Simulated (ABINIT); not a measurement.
# Dielectric calculation of BaTiO₃ (part 1 of 3)

BaTiO₃ (Pm-3m, 5 atoms in the cell), computed with Kohn-Sham DFT of a periodic cell, LDA, PseudoDojo NC SR LDA v0.4.1 standard, no spin polarisation (ABINIT 10.8.3).

The structure derives from an entry of the Crystallography Open Database.

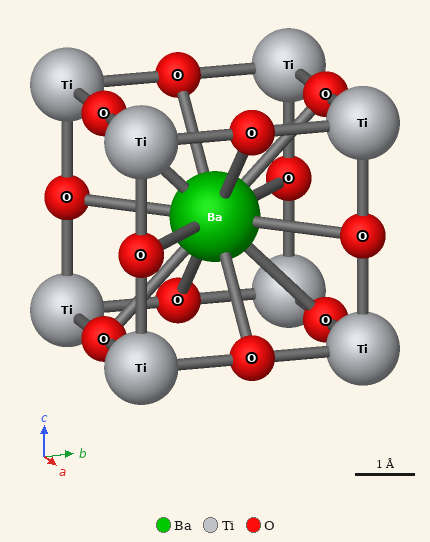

*The structure (ball-and-stick view of the cell of the calculation, seen slightly off an axis). An atom can appear more than once, as a periodic image.*

**Input**
```
# Datasets
ndtset 3

# Pseudopotentials
pp_dirpath "./"
pseudos "Ba.upf, Ti.upf, O.upf"

# Structure
acell 3*1.0 Angstrom
rprim
     4.0060000000     0.0000000000     0.0000000000
     0.0000000000     4.0060000000     0.0000000000
     0.0000000000     0.0000000000     4.0060000000
ntypat 3
znucl 56 22 8
natom 5
typat 1 2 3 3 3
xred
            1/2            1/2            1/2
            0.0            0.0            0.0
            0.0            0.0            1/2
            0.0            1/2            0.0
            1/2            0.0            0.0

# Plane-wave basis
ecut 952.398519 eV

# k points
ngkpt 4 4 4
nshiftk 1
shiftk 0.5 0.5 0.5

# Exchange and correlation
ixc 7

# Bands and occupations
nband 20
occopt 1

# SCF cycle
nstep 80
diemac 6.0

# Output
prteig 0
prtebands 0
prtwf 0
prtden 0
prtpot 0

# Dataset 1: ground state
kptopt1 1
tolvrs1 1.0e-15
prtwf1 1

# Dataset 2: derivatives of the wave functions by k
iscf2 -3
rfelfd2 2
rfdir2 1 1 1
getwfk2 1
kptopt2 2
nqpt2 1
qpt2 0.0 0.0 0.0
tolwfr2 1.0e-18
prtwf2 1

# Dataset 3: response at q = 0 to electric field
rfelfd3 3
rfdir3 1 1 1
getwfk3 1
getddk3 2
kptopt3 2
nqpt3 1
qpt3 0.0 0.0 0.0
tolvrs3 1.0e-10
```

**File mrgddb.in**
```
merged_DDB
BaTiO3
2
runo_DS1_DDB
runo_DS3_DDB
```

**File anaddb.abi**
```
ddb_filepath "merged_DDB"
output_file "anaddb.abo"
outdata_prefix "ana"
asr 2
chneut 1
dipdip 1
dieflag 2
enunit 0
```

Hardware: 1 thread of Intel Xeon (Granite Rapids), 64 GiB of memory available, shared host.

Run as:
```bash
abinit run.abi > log 2>&1
mrgddb < mrgddb.in > mrgddb.log 2>&1
anaddb anaddb.abi > anaddb.log 2>&1
```

**What the program printed**
```
.Version 10.8.3 of ABINIT
 DATASET    1 : space group Pm -3 m (#221); Bravais cP (primitive cubic)
================================================================================
 Values of the parameters that define the memory need for DATASET  1.
     intxc =       0    ionmov =       0      iscf =       7    lmnmax =       6
     lnmax =       6     mgfft =      45  mpssoang =       3    mqgrid =    3001
     natom =       5  nloc_mem =       1    nspden =       1   nspinor =       1
    nsppol =       1      nsym =      48    n1xccc =    2501    ntypat =       3
    occopt =       1   xclevel =       1
       mpw =        4311          nfft =       91125          nkpt =           4
================================================================================
================================================================================

 DATASET    2 : space group Pm -3 m (#221); Bravais cP (primitive cubic)
================================================================================
 Values of the parameters that define the memory need for DATASET  2 (RF).
     intxc =       0      iscf =      -3    lmnmax =       6     lnmax =       6
     mgfft =      45  mpssoang =       3    mqgrid =    3001     natom =       5
  nloc_mem =       1    nspden =       1   nspinor =       1    nsppol =       1
      nsym =      48    n1xccc =    2501    ntypat =       3    occopt =       1
   xclevel =       1
      nfft =       91125          nkpt =          32
================================================================================
================================================================================

 DATASET    3 : space group Pm -3 m (#221); Bravais cP (primitive cubic)
================================================================================
 Values of the parameters that define the memory need for DATASET  3 (RF).
     intxc =       0      iscf =       7    lmnmax =       6     lnmax =       6
     mgfft =      45  mpssoang =       3    mqgrid =    3001     natom =       5
  nloc_mem =       1    nspden =       1   nspinor =       1    nsppol =       1
      nsym =      48    n1xccc =    2501    ntypat =       3    occopt =       1
   xclevel =       1
      nfft =       91125          nkpt =          32
================================================================================
================================================================================

--------------------------------------------------------------------------------
------------- Echo of variables that govern the present computation ------------
--------------------------------------------------------------------------------
 -outvars: echo values of preprocessed input variables --------
            acell      1.8897261259E+00  1.8897261259E+00  1.8897261259E+00 Bohr
              amu      1.37327000E+02  4.78800000E+01  1.59994000E+01
           diemac      6.00000000E+00
             ecut      3.50000000E+01 Hartree
           getddk1          0
           getddk2          0
           getddk3          2
           getwfk1          0
           getwfk2          1
           getwfk3          1
             iscf1          7
             iscf2         -3
             iscf3          7
              ixc           7
           jdtset        1    2    3
           kptopt1          1
           kptopt2          2
           kptopt3          2
         kptrlatt        4    0    0      0    4    0      0    0    4
          kptrlen      3.02809714E+01
            natom           5
            nband1         20
            nband2         20
            nband3         20
           ndtset           3
            ngfft          45      45      45
             nkpt1          4
             nkpt2         32
             nkpt3         32
             nqpt1          0
             nqpt2          1
             nqpt3          1
            nstep          80
             nsym          48
           ntypat           3
        optdriver1          0
        optdriver2          1
        optdriver3          1
           prtden           0
        prtebands           0
           prteig           0
            prtwf1          1
            prtwf2          1
            prtwf3          0
           rfelfd1          0
           rfelfd2          2
           rfelfd3          3
            rprim      4.0060000000E+00  0.0000000000E+00  0.0000000000E+00
                       0.0000000000E+00  4.0060000000E+00  0.0000000000E+00
                       0.0000000000E+00  0.0000000000E+00  4.0060000000E+00
           shiftk      5.00000000E-01  5.00000000E-01  5.00000000E-01
          spgroup         221
           tolvrs1     1.00000000E-15
           tolvrs2     0.00000000E+00
           tolvrs3     1.00000000E-10
           tolwfr1     0.00000000E+00
           tolwfr2     1.00000000E-18
           tolwfr3     0.00000000E+00
            typat      1  2  3  3  3
           xangst      2.0030000000E+00  2.0030000000E+00  2.0030000000E+00
                       0.0000000000E+00  0.0000000000E+00  0.0000000000E+00
                       0.0000000000E+00  0.0000000000E+00  2.0030000000E+00
                       0.0000000000E+00  2.0030000000E+00  0.0000000000E+00
                       2.0030000000E+00  0.0000000000E+00  0.0000000000E+00
            xcart      3.7851214302E+00  3.7851214302E+00  3.7851214302E+00
                       0.0000000000E+00  0.0000000000E+00  0.0000000000E+00
                       0.0000000000E+00  0.0000000000E+00  3.7851214302E+00
                       0.0000000000E+00  3.7851214302E+00  0.0000000000E+00
                       3.7851214302E+00  0.0000000000E+00  0.0000000000E+00
             xred      5.0000000000E-01  5.0000000000E-01  5.0000000000E-01
                       0.0000000000E+00  0.0000000000E+00  0.0000000000E+00
                       0.0000000000E+00  0.0000000000E+00  5.0000000000E-01
                       0.0000000000E+00  5.0000000000E-01  0.0000000000E+00
                       5.0000000000E-01  0.0000000000E+00  0.0000000000E+00
            znucl       56.00000   22.00000    8.00000

================================================================================

 chkinp: Checking input parameters for consistency, jdtset=   1.

 chkinp: Checking input parameters for consistency, jdtset=   2.

 chkinp: Checking input parameters for consistency, jdtset=   3.

================================================================================
== DATASET  1 ==================================================================

--- !DatasetInfo
iteration_state: {dtset: 1, }
dimensions: {natom: 5, nkpt: 4, mband: 20, nsppol: 1, nspinor: 1, nspden: 1, mpw: 4311, }
cutoff_energies: {ecut:  35.0, pawecutdg:  -1.0, }
electrons: {nelect:   4.00000000E+01, charge:   0.00000000E+00, occopt:   1.00000000E+00, tsmear:   1.00000000E-02, }
meta: {optdriver: 0, ionmov: 0, optcell: 0, iscf: 7, paral_kgb: 0, }
...

 Exchange-correlation functional for the present dataset will be:
  LDA: Perdew-Wang 92 LSD fit to Ceperley-Alder data - ixc=7
  J.P.Perdew and Y.Wang, PRB 45, 13244 (1992)

 Real(R)+Recip(G) space primitive vectors, cartesian coordinates (Bohr,Bohr^-1):
 R(1)=  7.5702429  0.0000000  0.0000000  G(1)=  0.1320962  0.0000000  0.0000000
 R(2)=  0.0000000  7.5702429  0.0000000  G(2)=  0.0000000  0.1320962  0.0000000
 R(3)=  0.0000000  0.0000000  7.5702429  G(3)=  0.0000000  0.0000000  0.1320962
 Unit cell volume ucvol=  4.3383985E+02 bohr^3
 Angles (23,13,12)=  9.00000000E+01  9.00000000E+01  9.00000000E+01 degrees

 getcut: wavevector=  0.0000  0.0000  0.0000  ngfft=  45  45  45
         ecut(hartree)=     35.000   => boxcut(ratio)=   2.18245

--- Pseudopotential description ------------------------------------------------
- pspini: atom type   1  psp file is ./Ba.upf
  56.00000  10.00000  180309                  znucl, zion, pspdat
12 -1012 2 -1 1912                            pspcod,pspxc,lmax,lloc,mmax
     nproj     2     2     2

- pspini: atom type   2  psp file is ./Ti.upf
  22.00000  12.00000  180309                  znucl, zion, pspdat
12 -1012 2 -1 1568                            pspcod,pspxc,lmax,lloc,mmax
     nproj     2     2     2

- pspini: atom type   3  psp file is ./O.upf
   8.00000   6.00000  201201                  znucl, zion, pspdat
12 -1012 2 -1 926                             pspcod,pspxc,lmax,lloc,mmax
     nproj     2     2     1

   2.38488445E+03                                ecore*ucvol(ha*bohr**3)
--------------------------------------------------------------------------------

================================================================================

--- !BeginCycle
iteration_state: {dtset: 1, }
solver: {iscf: 7, nstep: 80, nline: 4, wfoptalg: 0, }
tolerances: {tolvrs: 1.00E-15, }
...

     iter   Etot(hartree)      deltaE(h)  residm     vres2
 ETOT  1  -136.79093900039    -1.368E+02 2.450E-01 1.345E+03
 ETOT  2  -133.69081156544     3.100E+00 3.071E-02 1.428E+04
 ETOT  3  -137.32807831860    -3.637E+00 3.276E-02 2.171E+02
 ETOT  4  -137.34432921394    -1.625E-02 6.200E-03 1.856E+02
 ETOT  5  -137.38863805083    -4.431E-02 1.010E-03 2.608E+01
 ETOT  6  -137.39209143995    -3.453E-03 2.402E-04 9.463E+00
 ETOT  7  -137.39401102014    -1.920E-03 6.692E-05 3.144E-01
 ETOT  8  -137.39409535958    -8.434E-05 2.478E-05 2.830E-02
 ETOT  9  -137.39410409334    -8.734E-06 7.692E-06 1.113E-02
 ETOT 10  -137.39410782985    -3.737E-06 2.744E-06 4.520E-05
 ETOT 11  -137.39410824766    -4.178E-07 9.076E-07 4.758E-04
 ETOT 12  -137.39410856514    -3.175E-07 3.140E-07 6.685E-05
 ETOT 13  -137.39410863120    -6.606E-08 1.081E-07 2.101E-05
 ETOT 14  -137.39410865960    -2.840E-08 3.771E-08 1.674E-06
 ETOT 15  -137.39410866698    -7.382E-09 1.334E-08 2.180E-06
 ETOT 16  -137.39410866948    -2.500E-09 4.584E-09 9.511E-07
 ETOT 17  -137.39410867065    -1.169E-09 1.634E-09 2.195E-07
 ETOT 18  -137.39410867096    -3.050E-10 5.662E-10 1.130E-07
 ETOT 19  -137.39410867107    -1.108E-10 1.905E-10 3.792E-08
 ETOT 20  -137.39410867111    -3.968E-11 7.212E-11 1.770E-08
 ETOT 21  -137.39410867114    -2.905E-11 2.393E-11 1.743E-09
 ETOT 22  -137.39410867113     2.757E-12 8.590E-12 2.089E-10
 ETOT 23  -137.39410867113     5.826E-12 2.597E-12 1.944E-10
 ETOT 24  -137.39410867113    -1.791E-12 8.092E-13 5.467E-11
 ETOT 25  -137.39410867113     7.390E-13 2.544E-13 1.570E-11
 ETOT 26  -137.39410867113    -4.633E-12 8.873E-14 2.414E-12
 ETOT 27  -137.39410867114    -2.842E-12 2.986E-14 2.987E-11
 ETOT 28  -137.39410867114    -2.871E-12 1.084E-14 4.452E-12
 ETOT 29  -137.39410867114     4.064E-12 3.746E-15 3.224E-13
 ETOT 30  -137.39410867113     7.418E-12 1.346E-15 6.294E-13
 ETOT 31  -137.39410867113    -4.889E-12 4.558E-16 2.300E-13
 ETOT 32  -137.39410867113     3.325E-12 1.827E-16 1.598E-13
 ETOT 33  -137.39410867113     1.194E-12 5.450E-17 5.662E-13
 ETOT 34  -137.39410867114    -5.826E-12 2.297E-17 1.498E-13
 ETOT 35  -137.39410867114    -3.240E-12 7.754E-18 3.410E-14
 ETOT 36  -137.39410867114     2.302E-12 2.640E-18 8.524E-17

 At SCF step   36       vres2   =  8.52E-17 < tolvrs=  1.00E-15 =>converged.

 Cartesian components of stress tensor (hartree/bohr^3)
  sigma(1 1)=  3.57460584E-04  sigma(3 2)=  0.00000000E+00
  sigma(2 2)=  3.57460584E-04  sigma(3 1)=  0.00000000E+00
  sigma(3 3)=  3.57460584E-04  sigma(2 1)=  0.00000000E+00
```

The ABINIT run behind this (5 atoms in its input) took 12 min (wall time) on one thread of Intel Xeon 6975P-C (Granite Rapids). The machine was shared with other jobs, which can slow a run.
